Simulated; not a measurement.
## SrCo2P2: an electron-density study

Space group I4/mmm; not relaxed (largest force 0.6 eV/Å); the calculation finds a residual pressure of about −2 GPa at this fixed cell; spin-polarised. Net moment 0.7 μB in the 5-atom cell of the calculation; other magnetic orders weren't tried.

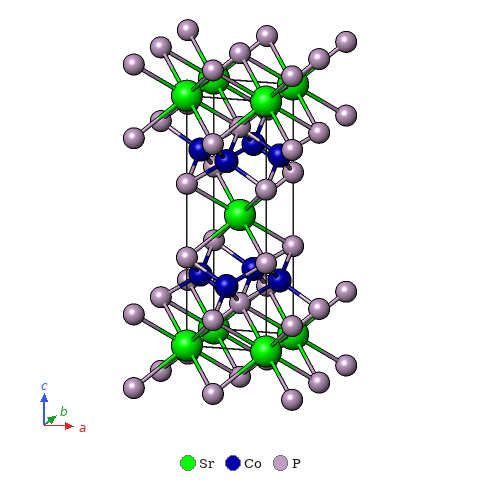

The conventional cell.

The calculation's input:

```
crystal:
  lattice:
    - [0.0, -3.794, 0.0]
    - [3.794, 0.0, 0.0]
    - [-1.897, 1.897, 5.805]
  atoms:
    - { symbol: Sr, position: [0.0, 0.0, 0.0] }
    - { symbol: Co, position: [0.75, 0.25, 0.5], spin: 3.0 }
    - { symbol: Co, position: [0.25, 0.75, 0.5], spin: 3.0 }
    - { symbol: P, position: [0.3525, 0.3525, 0.705] }
    - { symbol: P, position: [0.6475, 0.6475, 0.295] }
magnetization:
  spin_polarized: true
basis:
  ecutwfc: 420
  fft_grid_basis: typed
kpoints:
  mp_grid: { grid: [10, 10, 10] }
hamiltonian:
  xc: pbe
  pseudopotentials: { kind: paw }
scf:
  occupations: { method: gaussian, width: 0.05 }
output:
  forces: true
  stress: true
  eigenvalues: true
  bader: true
  write_density: true
  volumetric_format: npy
  populations: true
  elf: true
```

Run with:

```sh
dft run input.yaml --threads 2 --pin off --max-ram 4096MiB --backend cpu --events-out ev --progress --plain --runs-dir out
```

The picture shows the conventional cell (a = 3.79 Å, b = 3.79 Å, c = 11.61 Å, α = 90.00°, β = 90.00°, γ = 90.00°).

Theory: DFT PBE, scalar-relativistic, plane waves, PAW.

Core electrons are frozen (PAW), so the maps are meaningful between the atoms, not at the nuclei.

Part 1: Bonding charge

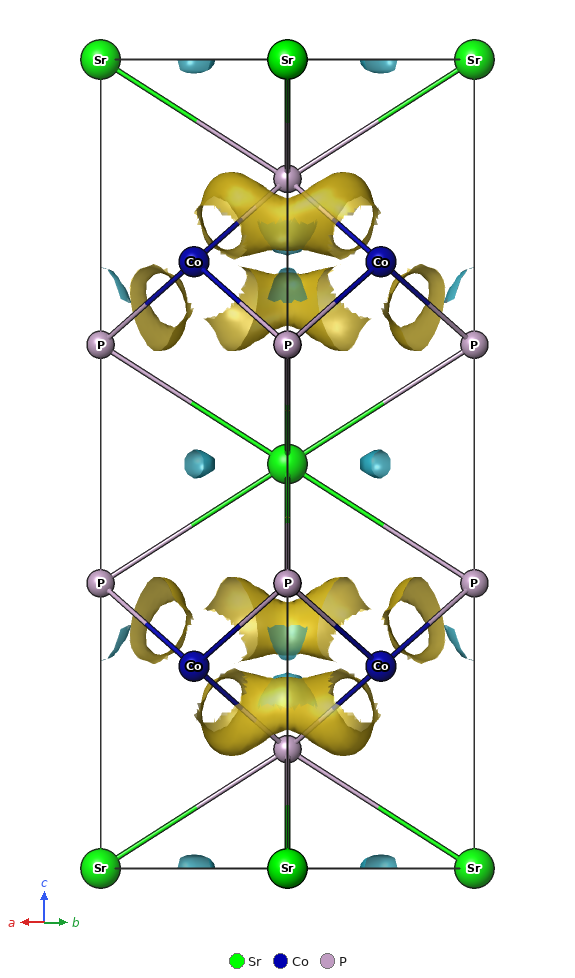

Density of the crystal less the sum of free-atom densities: yellow surfaces at +0.03 and cyan ones at −0.03 e/Å³, in the conventional cell seen along [110] (the regions close to the nuclei are left out). Cores are masked to 1.0 Å (Sr), 0.8 Å (Co) and 0.8 Å (P).

> What does the deformation density say about the bonding?

Co–P (2.24 Å): Δρ is +0.09 e/Å³ at the midpoint. Co–Co (2.68 Å): Δρ is +0.018 e/Å³ at the midpoint. P–Sr (3.18 Å): Δρ is about zero at the midpoint, so little or no bond charge builds up halfway. Co–Sr (3.47 Å): Δρ is −0.016 e/Å³ at the midpoint. Over the whole cell, outside the masked cores, the largest gain, 0.1 e/Å³, lies 0.9 Å from a cobalt nucleus and 1.3 Å from a phosphorus one, and the largest loss, 0.06 e/Å³, lies 0.9 Å from a phosphorus nucleus. The rearranged charge, half the integral of |Δρ|, is about 0.16 e an atom. Bader charges: Sr +1.36, Co +0.12 and P −0.80 e.

Part 2: States by energy

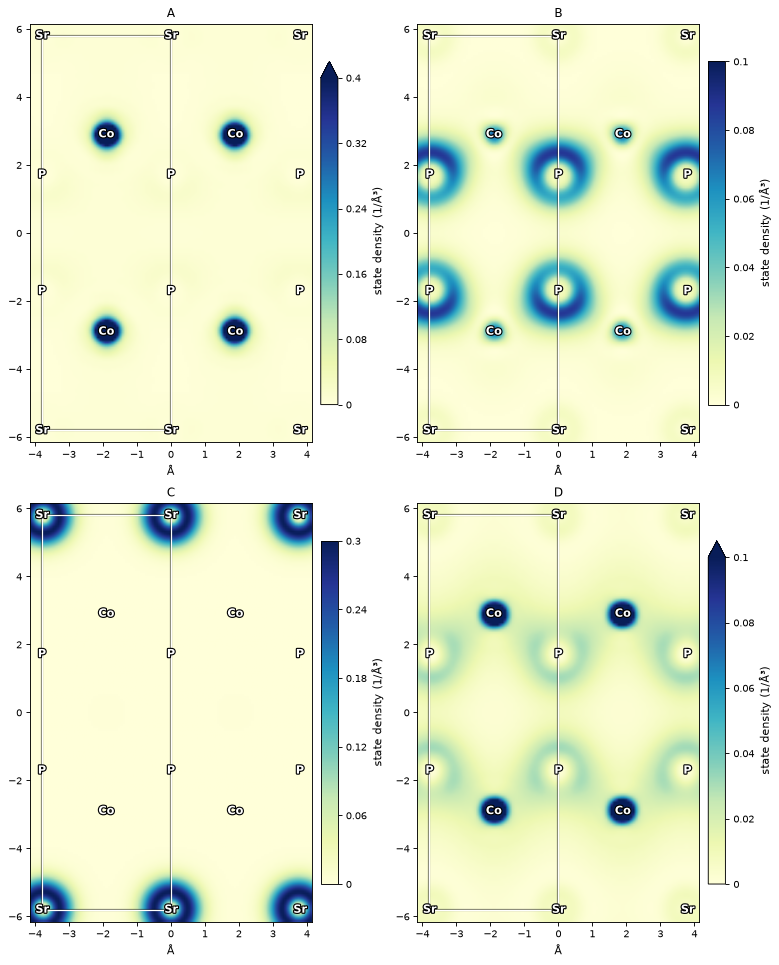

SrCo2P2: densities of the states in four energy windows, on the (010) plane of the conventional cell.

> Match the panels to the energy ranges (zero at the Fermi level): −17.7 to −17.2 eV, −12.7 to −10.3 eV, −6.2 to −4.1 eV and −0.25 to +0.25 eV.

Panel A: −0.25 to +0.25 eV, the states at the Fermi level, mainly Co 3d (65 %) and P 3p (30 %).
Panel B: −12.7 to −10.3 eV, a separate group of bands, mainly P 3s (70 %) and Co 4s (15 %).
Panel C: −17.7 to −17.2 eV, a separate group of bands (semicore or deep states), mainly Sr 4p (over 95 %).
Panel D: −6.2 to −4.1 eV, the lower third of the occupied valence band, mainly P 3p (60 %), Co 3d (25 %) and Co 4s (10 %).
The characters are Löwdin shares on a minimal set of atomic orbitals.

Part 3: Taking out a sublattice

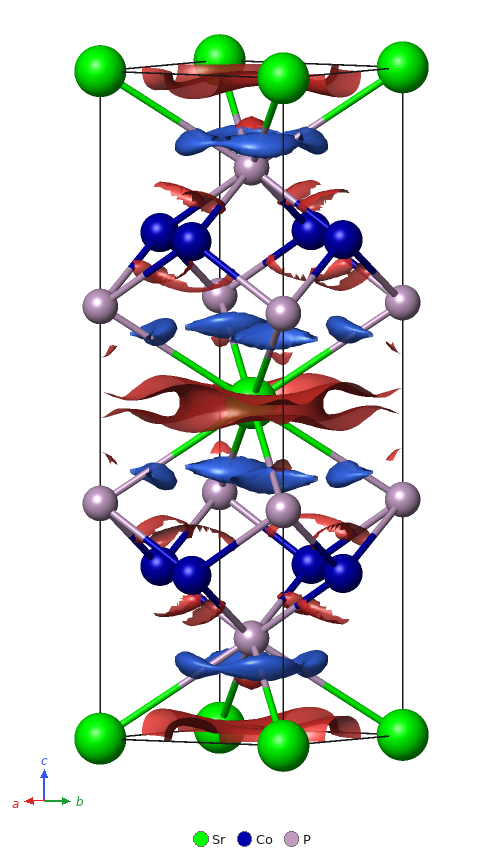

Density of the crystal less the densities of its Sr sublattice and of the rest (Co and P), each computed alone with the atoms in place (the rest with spin, the Sr sublattice without): blue surfaces at +0.02 and red ones at −0.02 e/Å³, in the conventional cell seen at an oblique angle (the regions close to the nuclei are left out). Cores are masked to 1.0 Å (Sr), 0.8 Å (Co) and 0.8 Å (P).

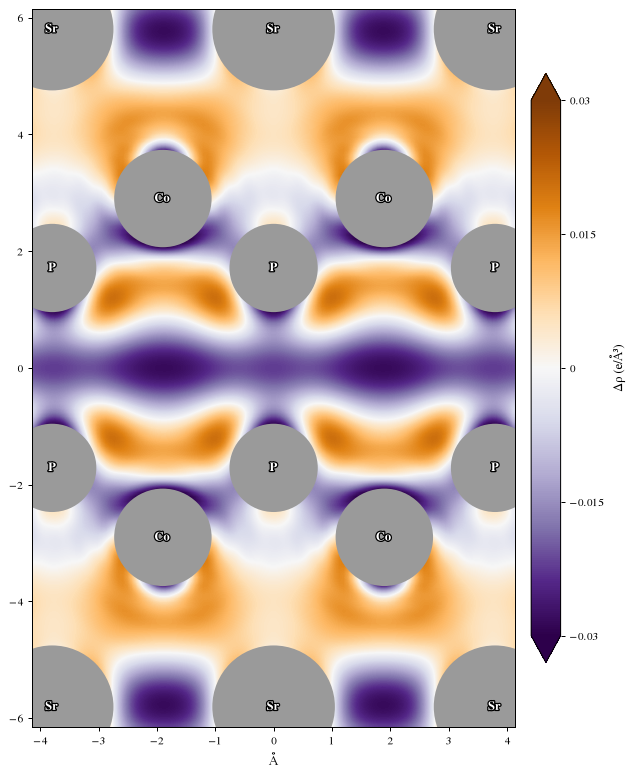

Also shown: a map on the (010) plane of the conventional cell, with grey discs over the atomic cores.

> How does charge move when the Sr sublattice is put in?

Over the whole cell, outside the masked cores, the largest gain, 0.02 e/Å³, lies 1.2 Å from a phosphorus nucleus, and the largest loss, 0.03 e/Å³, lies 1.9 Å from a strontium nucleus and 2.6 Å from a phosphorus one.
- About 0.5 e is rearranged for each Sr atom.
- By Bader's partition Sr carries +1.36 e, so it gives electrons to the rest.

> What is E(crystal) − E(Sr sublattice) − E(rest) for each Sr atom?

E(crystal) − E(Sr sublattice) − E(rest) is −3.9 eV for each Sr atom (negative: bound). The references are the frozen sublattices, not the elements, so this isn't a formation energy. A moment in a sublattice run without spin would make it less negative.

Part 4: Change of volume

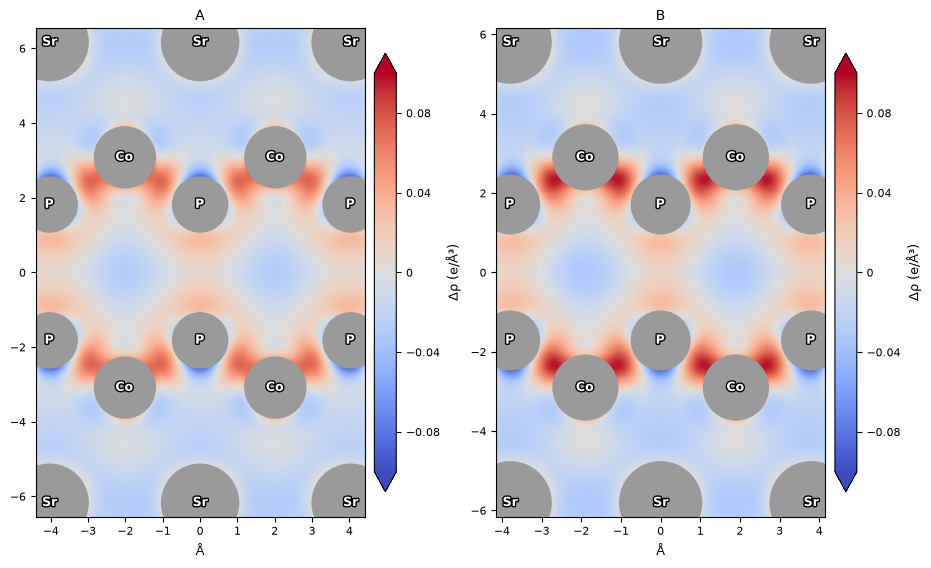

SrCo2P2: deformation density on the (010) plane of the conventional cell at two volumes, with the same fractional coordinates and one colour scale. Grey discs cover the cores.

> How do the two volumes compare, and how does the bonding charge respond?

A is the larger cell: A has 120 % of the volume of B. From B to A, Co–P goes from 2.24 to 2.38 Å, and Δρ at its midpoint from +0.09 to +0.07 e/Å³. The pressure is −2 GPa in B and −15 GPa in A. Bader charges in B: Sr +1.36, Co +0.12 and P −0.80 e; in A: Sr +1.44, Co +0.20 and P −0.92 e. The rearranged charge is 0.16 e an atom in B and 0.16 e in A. The net moment is 0.68 μB a cell in B and 1.07 μB in A. The scaled cell isn't relaxed: forces reach 1.8 eV/Å.

Part 5: Putting it together

Charge passes from Sr (Pauling electronegativity 0.95, the largest loss an atom) to P (2.19, the largest gain), the direction that the scale predicts; the Bader charges fall short of whole formal charges, as they usually do. The two pressures give a mean stiffness −ΔP/Δln V of about 69 GPa over this range, with the atoms held at their fractional positions.

Cost: 5 timed runs behind this took 7.3 s to 2 min of wall time each (median 71 s), on 2 threads of Arm Neoverse N1. The hosts were shared with other jobs. The program was a development build.
